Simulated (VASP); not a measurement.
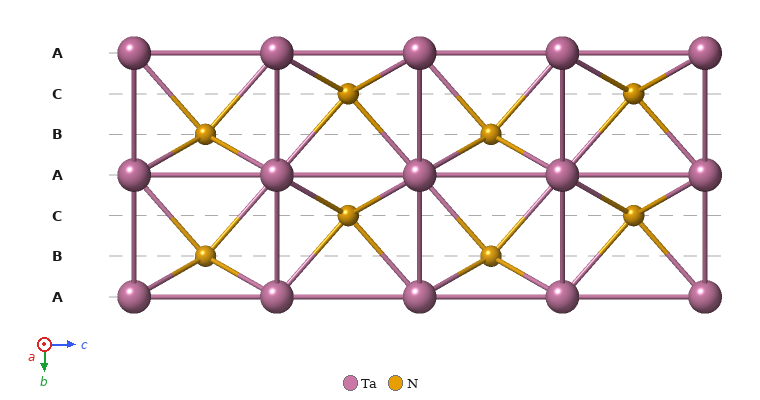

Projection along an edge of the hexagonal mesh, stacking direction c to the right. The dashed lines mark the three columns A (0, 0), B (1/3, 2/3) and C (2/3, 1/3). The sequence starts with the first layer at or above the cell's origin.

TaN. Coordinates: coordinates from a relaxation with VASP Kohn-Sham DFT of a periodic cell, PBE with rVV10, VASP PAW PBE potentials, recommended (VASP 6.6.1).

> Give the sequence of layers in one repeat, with element and column.

Ta(A) – N(B) – Ta(A) – N(C) (four layers in 5.91 Å).

> How are the N layers alone stacked?

N layers alone: BC, the hexagonal close-packed type.

> Which positions between or in the N layers do the other atoms fill?

Ta: two octahedral sites, counted in one hexagonal cell.

Run time: the VASP run behind this (4 atoms in its input) needed 1.9 min of wall time on one MPI rank of Intel Xeon 6975P-C (Granite Rapids). Command: `mpirun -np 1 vasp_std > vasp.out`. The host was shared, so the time is rough.
